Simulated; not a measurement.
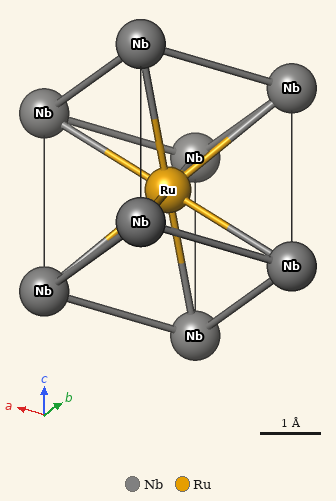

Normal modes of a crystal of NbRu, space group P4/mmm (No. 123), at the zone centre. Style: ball-and-stick. Shown: the cell of the calculation, from a free direction.

Level of theory: DFT LDA, scalar-relativistic, plane waves, PAW.

Input
```yaml
crystal:
  lattice:
    - [3.0072575248, 0.0, 0.0]
    - [0.0, 3.0072575248, 0.0]
    - [0.0, 0.0, 3.3625534868]
  atoms:
    - { symbol: Nb, position: [0.0, 0.0, 0.0] }
    - { symbol: Ru, position: [0.5, 0.5, 0.5] }
basis:
  ecutwfc: 420
kpoints:
  mp_grid: { grid: [14, 14, 12] }
hamiltonian:
  xc: lda
scf:
  occupations: { method: fermi_dirac, width: 0.15 }
output:
  eigenvalues: true
phonons:
  method: dfpt
  eigenvectors: true
```

Run as
```bash
dft run input.yaml --threads 1 --pin off --max-ram 3072MiB --backend cpu --events-out ev --progress --plain --runs-dir out
```

The frequencies depend somewhat on the k-mesh and the smearing.

Question: List the optical modes.

Answer: The calculation's cell holds 2 atoms, so there are 3 optical modes, in 2 levels. The optical modes span A₂u + E_u. No level is unstable.

```tsv
level	symmetry	frequency (cm⁻¹)	activity
1	A₂u	146	infrared-active
2	E_u	159	infrared-active
```

In this calculation the crystal has no gap, so free carriers would screen its infrared response.

The modes drawn as arrows (one member of each degenerate set):

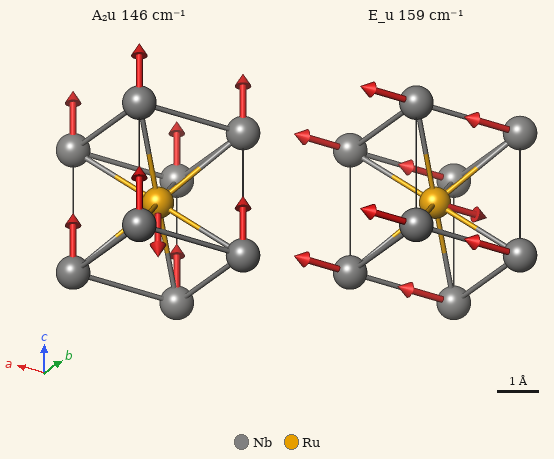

Timing: a run of the LDA phonon calculation behind this took 1.7 min (wall time) on one thread of Arm Neoverse V2, with a peak memory of 0.98 GiB. The host was shared with other jobs. The program was a development build.
